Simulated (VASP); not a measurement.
# Geometry relaxation of WTe$_{2}$ (part 2 of 2)

WTe$_{2}$ (Pmn2₁, 12 atoms in the cell); Kohn-Sham DFT of a periodic cell, PBE with D3(BJ), VASP PAW PBE potentials, recommended (VASP 6.6.1); cutoff 600 eV, 8×5×2 k-mesh, fermi-dirac of 0.05 eV. The structure derives from an entry of the Crystallography Open Database. The run did not end well.

Geometry of the input (Å; fractional positions):
```
3.4960  0.0000  0.0000
0.0000  6.2820  0.0000
0.0000  0.0000  14.0700
W  0.0000  0.9005  0.5000
W  0.5000  0.0995  0.0000
W  0.5000  0.5414  0.5149
W  0.0000  0.4586  0.0149
Te 0.5000  0.8002  0.3600
Te 0.0000  0.1998  0.8600
Te 0.0000  0.8517  0.1107
Te 0.5000  0.1483  0.6107
Te 0.5000  0.3559  0.1551
Te 0.0000  0.6441  0.6551
Te 0.0000  0.2941  0.4035
Te 0.5000  0.7059  0.9035
```

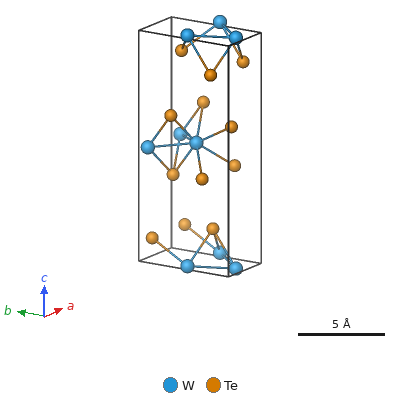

**Figure 1.** The input geometry (ball-and-stick view of the cell of the calculation, seen at an oblique angle).

### Parts of OUTCAR, continued
```
 -----------------------------------------------------------------------------------
    total drift:                                0.000000      0.000000     -0.000246

  FREE ENERGIE OF THE ION-ELECTRON SYSTEM (eV)
  ---------------------------------------------------
  free  energy   TOTEN  =       -84.1526318514 eV

  energy  without entropy=      -84.1332601182  energy(sigma->0) =      -84.14294598

--------------------------------------- Ionic step        2  -------------------------------------------

 number of electron     103.9999996 magnetization

------------------------ aborting loop because EDIFF is reached ----------------------------------------

 Edisp (eV)   -6.30406

 E8    (eV) :    -2.9824

  FORCE on cell =-STRESS in cart. coord.  units (eV):
  Direction    XX          YY          ZZ          XY          YZ          ZX
  --------------------------------------------------------------------------------------
  -------------------------------------------------------------------------------------
  Total       1.10788     1.44684     1.01164     0.00000     0.00000     0.00000
  in kB       5.83539     7.62076     5.32851     0.00000     0.00000     0.00000
  external pressure =        6.26 kB  Pullay stress =        0.00 kB

 VOLUME and BASIS-vectors are now :
 -----------------------------------------------------------------------------
  energy-cutoff  :      600.00
  volume of cell :      304.18
      direct lattice vectors                 reciprocal lattice vectors
     3.469159558  0.000000000  0.000000000     0.288254254  0.000000000  0.000000000
     0.000000000  6.246893472  0.000000000     0.000000000  0.160079567  0.000000000
     0.000000000  0.000000000 14.036034293     0.000000000  0.000000000  0.071245195

 POSITION                                       TOTAL-FORCE (eV/Angst)
 -----------------------------------------------------------------------------------
      0.00000      5.62092      7.01674         0.000000      0.032791     -0.010168
      1.73458      0.62597     14.03476         0.000000     -0.032791     -0.010168
      1.73458      3.38826      7.22787         0.000000     -0.022041      0.002972
      0.00000      2.85863      0.20985         0.000000      0.022041      0.002972
      1.73458      5.00017      5.04159         0.000000      0.022707     -0.319354
      0.00000      1.24672     12.05961         0.000000     -0.022707     -0.319354
      0.00000      5.32101      1.55825         0.000000     -0.025467      0.159899
      1.73458      0.92589      8.57627         0.000000      0.025467      0.159899
      1.73458      2.22548      2.18676         0.000000      0.022084      0.298254
      0.00000      4.02142      9.20477         0.000000     -0.022084      0.298254
      0.00000      1.83689      5.66126         0.000000     -0.030192     -0.131603
      1.73458      4.41000     12.67927         0.000000      0.030192     -0.131603
 -----------------------------------------------------------------------------------
    total drift:                                0.000000      0.000000     -0.000141

  FREE ENERGIE OF THE ION-ELECTRON SYSTEM (eV)
  ---------------------------------------------------
  free  energy   TOTEN  =       -84.1692513515 eV

  energy  without entropy=      -84.1501919627  energy(sigma->0) =      -84.15972166

--------------------------------------- Ionic step        3  -------------------------------------------

 number of electron     103.9999995 magnetization

 E-fermi :   8.0594     XC(G=0): -10.4102     alpha+bet :-13.2052

 val. band max:        7.9987004228   @ k =   0.0000   0.0000   0.5000
 cond. band min:       8.0623931056   @ k =   0.1250   0.0000   0.0000
 fundamental gap:      0.0636926827
 Fermi energy:         8.0594282904

 k-point     1 :       0.0000    0.0000    0.0000
  band No.  band energies     occupation
      1     -66.1259      2.00000
      2     -66.1259      2.00000
      3     -66.0881      2.00000
      4     -66.0881      2.00000
      5     -30.5009      2.00000
      6     -30.5009      2.00000
      7     -30.4625      2.00000
      8     -30.4625      2.00000
      9     -30.4073      2.00000
     10     -30.4073      2.00000
     11     -30.2756      2.00000
     12     -30.2756      2.00000
     13     -30.2680      2.00000
     14     -30.2680      2.00000
     15     -30.0701      2.00000
     16     -30.0701      2.00000
     17      -5.4929      2.00000
     18      -5.2428      2.00000
     19      -4.3894      2.00000
     20      -3.9461      2.00000
     21      -3.3658      2.00000
     22      -3.1873      2.00000
     23      -3.1762      2.00000
     24      -2.9758      2.00000
     25       1.5977      2.00000
     26       1.6730      2.00000
     27       1.8870      2.00000
     28       2.6889      2.00000
     29       2.8554      2.00000
     30       3.1366      2.00000
     31       3.5636      2.00000
     32       3.6550      2.00000
     33       4.3478      2.00000
     34       5.2840      2.00000
     35       5.2933      2.00000
     36       5.3753      2.00000
     37       5.4470      2.00000
     38       5.4697      2.00000
     39       5.5757      2.00000
     40       5.8869      2.00000
     41       6.1984      2.00000
     42       6.2667      2.00000
     43       6.5365      2.00000
     44       6.7998      2.00000
     45       7.0519      2.00000
     46       7.2845      2.00000
     47       7.4474      1.99999
     48       7.4977      1.99997
     49       7.7156      1.99794
     50       7.9330      1.85228
     51       7.9536      1.78488
     52       8.0683      0.91161
     53       8.9254      0.00000
     54       9.0399      0.00000
     55       9.2109      0.00000
     56       9.2301      0.00000
     57       9.3542      0.00000
     58      10.0176      0.00000
     59      10.1092      0.00000
     60      10.4563      0.00000
     61      10.5645      0.00000
     62      10.6500      0.00000

 k-point     2 :       0.1250    0.0000    0.0000
  band No.  band energies     occupation
      1     -66.1241      2.00000
      2     -66.1241      2.00000
      3     -66.0892      2.00000
      4     -66.0892      2.00000
      5     -30.5041      2.00000
      6     -30.5041      2.00000
      7     -30.4804      2.00000
      8     -30.4804      2.00000
      9     -30.4011      2.00000
     10     -30.4010      2.00000
     11     -30.2990      2.00000
     12     -30.2990      2.00000
     13     -30.2474      2.00000
     14     -30.2474      2.00000
     15     -30.0720      2.00000
     16     -30.0720      2.00000
     17      -5.3057      2.00000
     18      -5.0549      2.00000
     19      -4.2695      2.00000
     20      -3.8403      2.00000
     21      -3.2814      2.00000
     22      -3.1136      2.00000
     23      -3.0581      2.00000
     24      -2.8629      2.00000
     25       1.7986      2.00000
     26       1.8770      2.00000
     27       2.0646      2.00000
     28       2.8200      2.00000
     29       3.0298      2.00000
     30       3.1689      2.00000
     31       3.6644      2.00000
     32       3.6792      2.00000
     33       4.3127      2.00000
     34       4.8666      2.00000
     35       5.0248      2.00000
     36       5.0615      2.00000
     37       5.1728      2.00000
     38       5.4149      2.00000
     39       5.5149      2.00000
     40       5.5418      2.00000
     41       6.0871      2.00000
     42       6.2366      2.00000
     43       6.2547      2.00000
     44       6.6463      2.00000
     45       6.7763      2.00000
     46       7.0361      2.00000
     47       7.0780      2.00000
     48       7.0888      2.00000
     49       7.5245      1.99995
     50       7.7056      1.99831
     51       7.8990      1.92231
     52       8.0624      0.97036
     53       8.1300      0.39192
     54       8.1342      0.36643
     55       9.3656      0.00000
     56       9.4588      0.00000
     57       9.6171      0.00000
     58      10.1553      0.00000
     59      10.2674      0.00000
     60      10.3601      0.00000
     61      10.3697      0.00000
     62      10.5578      0.00000

 k-point     3 :       0.2500    0.0000    0.0000
  band No.  band energies     occupation
      1     -66.1192      2.00000
      2     -66.1192      2.00000
      3     -66.0924      2.00000
      4     -66.0924      2.00000
      5     -30.5204      2.00000
      6     -30.5204      2.00000
      7     -30.5168      2.00000
      8     -30.5168      2.00000
      9     -30.3870      2.00000
     10     -30.3870      2.00000
     11     -30.3235      2.00000
     12     -30.3235      2.00000
     13     -30.2211      2.00000
     14     -30.2211      2.00000
     15     -30.0824      2.00000
     16     -30.0824      2.00000
     17      -4.7686      2.00000
     18      -4.5194      2.00000
     19      -3.9365      2.00000
     20      -3.5548      2.00000
     21      -3.0708      2.00000
     22      -2.9481      2.00000
     23      -2.7646      2.00000
     24      -2.6093      2.00000
     25       2.3007      2.00000
     26       2.4296      2.00000
     27       2.4632      2.00000
     28       2.9889      2.00000
     29       3.1685      2.00000
     30       3.5180      2.00000
     31       3.5908      2.00000
     32       3.6294      2.00000
     33       3.8087      2.00000
     34       4.2388      2.00000
     35       4.3067      2.00000
     36       4.5951      2.00000
     37       4.7493      2.00000
     38       4.7935      2.00000
     39       4.9325      2.00000
     40       5.2795      2.00000
     41       5.6153      2.00000
     42       5.8468      2.00000
     43       5.8857      2.00000
     44       6.0076      2.00000
     45       6.1816      2.00000
     46       6.3032      2.00000
     47       6.4492      2.00000
     48       6.5808      2.00000
     49       6.8029      2.00000
     50       7.2484      2.00000
     51       7.4490      1.99999
     52       7.7545      1.99551
     53       7.9641      1.74129
     54       8.4468      0.00086
     55       9.2563      0.00000
     56       9.4865      0.00000
     57       9.5994      0.00000
     58       9.7441      0.00000
     59       9.7912      0.00000
     60      10.1967      0.00000
     61      10.5059      0.00000
     62      10.5325      0.00000

 k-point     4 :       0.3750    0.0000    0.0000
  band No.  band energies     occupation
      1     -66.1123      2.00000
      2     -66.1123      2.00000
      3     -66.0978      2.00000
      4     -66.0978      2.00000
      5     -30.5518      2.00000
      6     -30.5518      2.00000
      7     -30.5428      2.00000
      8     -30.5428      2.00000
      9     -30.3701      2.00000
     10     -30.3700      2.00000
     11     -30.3400      2.00000
     12     -30.3400      2.00000
     13     -30.1861      2.00000
     14     -30.1861      2.00000
     15     -30.1074      2.00000
     16     -30.1074      2.00000
     17      -3.9735      2.00000
     18      -3.7400      2.00000
     19      -3.4875      2.00000
     20      -3.1955      2.00000
     21      -2.8686      2.00000
     22      -2.8378      2.00000
     23      -2.5656      2.00000
     24      -2.5271      2.00000
     25       2.5314      2.00000
     26       2.5325      2.00000
     27       2.7397      2.00000
     28       2.8224      2.00000
     29       2.9074      2.00000
     30       2.9886      2.00000
     31       3.3430      2.00000
     32       3.5459      2.00000
     33       3.9159      2.00000
     34       4.0330      2.00000
     35       4.0667      2.00000
     36       4.2946      2.00000
     37       4.3476      2.00000
     38       4.5342      2.00000
     39       4.5519      2.00000
     40       4.6390      2.00000
     41       5.0220      2.00000
     42       5.4163      2.00000
     43       5.5659      2.00000
     44       5.6685      2.00000
     45       5.8212      2.00000
     46       5.9921      2.00000
     47       6.1262      2.00000
     48       6.2735      2.00000
     49       6.5875      2.00000
     50       6.8600      2.00000
     51       6.9441      2.00000
     52       6.9947      2.00000
     53       8.7797      0.00000
     54       9.1207      0.00000
     55       9.3520      0.00000
     56       9.3678      0.00000
     57       9.6373      0.00000
     58       9.7544      0.00000
     59       9.8031      0.00000
     60       9.8277      0.00000
     61      10.2592      0.00000
     62      10.2962      0.00000

 k-point     5 :       0.5000    0.0000    0.0000
  band No.  band energies     occupation
      1     -66.1050      2.00000
      2     -66.1050      2.00000
      3     -66.1043      2.00000
      4     -66.1043      2.00000
      5     -30.5623      2.00000
      6     -30.5623      2.00000
      7     -30.5574      2.00000
      8     -30.5574      2.00000
      9     -30.3553      2.00000
     10     -30.3553      2.00000
     11     -30.3525      2.00000
     12     -30.3525      2.00000
     13     -30.1456      2.00000
     14     -30.1456      2.00000
     15     -30.1445      2.00000
     16     -30.1445      2.00000
     17      -3.2508      2.00000
     18      -3.2508      2.00000
     19      -3.0453      2.00000
     20      -3.0453      2.00000
     21      -2.8543      2.00000
     22      -2.8543      2.00000
     23      -2.7867      2.00000
     24      -2.7867      2.00000
     25       2.5048      2.00000
     26       2.5048      2.00000
     27       2.5472      2.00000
     28       2.5472      2.00000
     29       2.9665      2.00000
     30       2.9665      2.00000
     31       3.1015      2.00000
     32       3.1015      2.00000
     33       3.7039      2.00000
     34       3.7039      2.00000
     35       3.8905      2.00000
     36       3.8905      2.00000
     37       4.8189      2.00000
     38       4.8189      2.00000
     39       5.0007      2.00000
     40       5.0007      2.00000
     41       5.1095      2.00000
     42       5.1095      2.00000
     43       5.2172      2.00000
     44       5.2172      2.00000
     45       6.0508      2.00000
     46       6.0508      2.00000
     47       6.2998      2.00000
     48       6.2998      2.00000
     49       6.3805      2.00000
     50       6.3805      2.00000
     51       6.4068      2.00000
     52       6.4068      2.00000
     53       9.4095      0.00000
     54       9.4095      0.00000
     55       9.6074      0.00000
     56       9.6074      0.00000
     57       9.7043      0.00000
     58       9.7045      0.00000
     59       9.7444      0.00000
     60       9.7444      0.00000
     61       9.9929      0.00000
     62       9.9939      0.00000

 [... the levels of 18 k-points are left out ...]

 k-point    24 :       0.3750    0.2000    0.5000
  band No.  band energies     occupation
      1     -66.1123      2.00000
      2     -66.1123      2.00000
      3     -66.0978      2.00000
      4     -66.0978      2.00000
      5     -30.5528      2.00000
      6     -30.5528      2.00000
      7     -30.5434      2.00000
      8     -30.5434      2.00000
      9     -30.3699      2.00000
     10     -30.3699      2.00000
     11     -30.3398      2.00000
     12     -30.3398      2.00000
     13     -30.1850      2.00000
     14     -30.1850      2.00000
     15     -30.1073      2.00000
     16     -30.1073      2.00000
     17      -3.8015      2.00000
     18      -3.8015      2.00000
     19      -3.2748      2.00000
     20      -3.2748      2.00000
     21      -2.9690      2.00000
     22      -2.9690      2.00000
     23      -2.5752      2.00000
     24      -2.5752      2.00000
     25       2.1434      2.00000
     26       2.1434      2.00000
     27       2.7848      2.00000
     28       2.7848      2.00000
     29       3.0336      2.00000
     30       3.0336      2.00000
     31       3.4281      2.00000
     32       3.4281      2.00000
     33       3.8360      2.00000
     34       3.8360      2.00000
     35       4.3664      2.00000
     36       4.3664      2.00000
     37       4.4999      2.00000
     38       4.4999      2.00000
     39       4.7019      2.00000
     40       4.7019      2.00000
     41       5.3986      2.00000
     42       5.3986      2.00000
     43       5.8272      2.00000
     44       5.8272      2.00000
     45       6.0700      2.00000
     46       6.0700      2.00000
     47       6.2848      2.00000
     48       6.2848      2.00000
     49       6.5464      2.00000
     50       6.5464      2.00000
     51       6.9441      2.00000
     52       6.9441      2.00000
     53       8.8966      0.00000
     54       8.8966      0.00000
     55       9.5149      0.00000
     56       9.5149      0.00000
     57       9.6196      0.00000
     58       9.6196      0.00000
     59      10.0247      0.00000
     60      10.0248      0.00000
     61      10.3839      0.00000
     62      10.3846      0.00000

 [... further k-points ...]

------------------------ aborting loop because EDIFF is reached ----------------------------------------

 Edisp (eV)   -6.29401

 E8    (eV) :    -2.9777

  FORCE on cell =-STRESS in cart. coord.  units (eV):
  Direction    XX          YY          ZZ          XY          YZ          ZX
  --------------------------------------------------------------------------------------
  -------------------------------------------------------------------------------------
  Total       0.77533     1.13429     0.83398     0.00000     0.00000     0.00000
  in kB       4.07735     5.96508     4.38578     0.00000     0.00000     0.00000
  external pressure =        4.81 kB  Pullay stress =        0.00 kB

 VOLUME and BASIS-vectors are now :
 -----------------------------------------------------------------------------
  energy-cutoff  :      600.00
  volume of cell :      304.66
      direct lattice vectors                 reciprocal lattice vectors
     3.471853032  0.000000000  0.000000000     0.288030625  0.000000000  0.000000000
     0.000000000  6.250416458  0.000000000     0.000000000  0.159989339  0.000000000
     0.000000000  0.000000000 14.039442796     0.000000000  0.000000000  0.071227898

 POSITION                                       TOTAL-FORCE (eV/Angst)
 -----------------------------------------------------------------------------------
      0.00000      5.62454      7.01857         0.000000      0.019581     -0.011859
      1.73593      0.62588     14.03829         0.000000     -0.019581     -0.011859
      1.73593      3.38955      7.22955         0.000000     -0.006019      0.004177
      0.00000      2.86087      0.20983         0.000000      0.006019      0.004177
      1.73593      5.00285      5.04396         0.000000      0.023414     -0.311155
      0.00000      1.24757     12.06368         0.000000     -0.023414     -0.311155
      0.00000      5.32395      1.55818         0.000000     -0.021660      0.153148
      1.73593      0.92646      8.57790         0.000000      0.021660      0.153148
      1.73593      2.22651      2.18630         0.000000      0.024463      0.288772
      0.00000      4.02391      9.20603         0.000000     -0.024463      0.288772
      0.00000      1.83796      5.66286         0.000000     -0.027720     -0.123083
      1.73593      4.41246     12.68258         0.000000      0.027720     -0.123083
 -----------------------------------------------------------------------------------
    total drift:                                0.000000      0.000000     -0.000095

  FREE ENERGIE OF THE ION-ELECTRON SYSTEM (eV)
  ---------------------------------------------------
  free  energy   TOTEN  =       -84.1694742394 eV

  energy  without entropy=      -84.1503904634  energy(sigma->0) =      -84.15993235

--------------------------------------- Ionic step        4  -------------------------------------------

 number of electron     103.9999997 magnetization

 Free energy of the ion-electron system (eV)
  ---------------------------------------------------
  ext. energy  EPLUGINS =         0.00000000
  ---------------------------------------------------
  free energy    TOTEN  =       -77.87894894 eV

  energy without entropy =      -77.86004015  energy(sigma->0) =      -77.86949454

------------------------ aborting loop because hard stop was set ---------------------------------------
```

### Outcome

| quantity | value |
| --- | --- |
| outcome | stopped at the time limit |
| space group (tolerance 0.01 Å) | Pmn2₁ (31) |
| wall time | 56 min |

### What went wrong

The run was cut off by its time limit, so the output is incomplete.

Hardware used: one MPI rank of Intel Xeon Platinum 8488C (Sapphire Rapids). The host was shared with other jobs.
